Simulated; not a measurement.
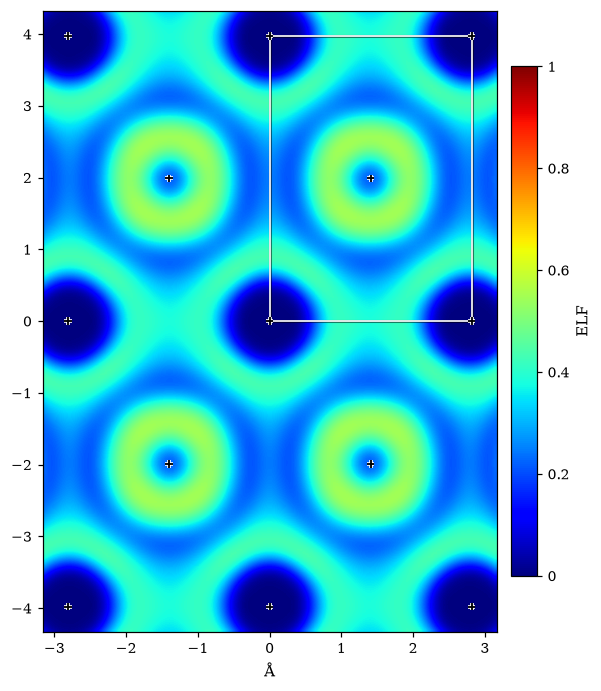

The ELF on a plane through atoms (crosses mark nuclei in the plane).

Theory: DFT PBE, scalar-relativistic, plane waves, PAW.

Candidates:
A. AlNi3, a = 3.52 Å, b = 3.52 Å, c = 3.52 Å, α = 90.00°, β = 90.00°, γ = 90.00°. Space group Pm-3m; a structure from a database of computed crystals, not necessarily the ambient phase; computed pressure about 7 GPa in this cell; spin-polarised.
B. BePd, a = 2.81 Å, b = 2.81 Å, c = 2.81 Å, α = 90.00°, β = 90.00°, γ = 90.00°. Space group Pm-3m; computed pressure about 3 GPa in this cell.
C. Na2Se, a = 6.85 Å, b = 6.85 Å, c = 6.85 Å, α = 90.00°, β = 90.00°, γ = 90.00°. Space group Fm-3m.

### Which system is this?

Candidate B: BePd on the (101) plane of the conventional cell, which holds Be and Pd. Be–Pd (2.44 Å): the ELF is about 0.30 at the midpoint (no shared electron pair shows on this line).

Wall-clock times: PBE cell relaxation (3 atoms), 14 s; PBE single point (2 runs, 2 to 4 atoms), 2.8 to 27 s each. They ran on one thread of Arm Neoverse V1. This isn't a like-for-like benchmark. The hosts were shared with other jobs. The program was a development build.
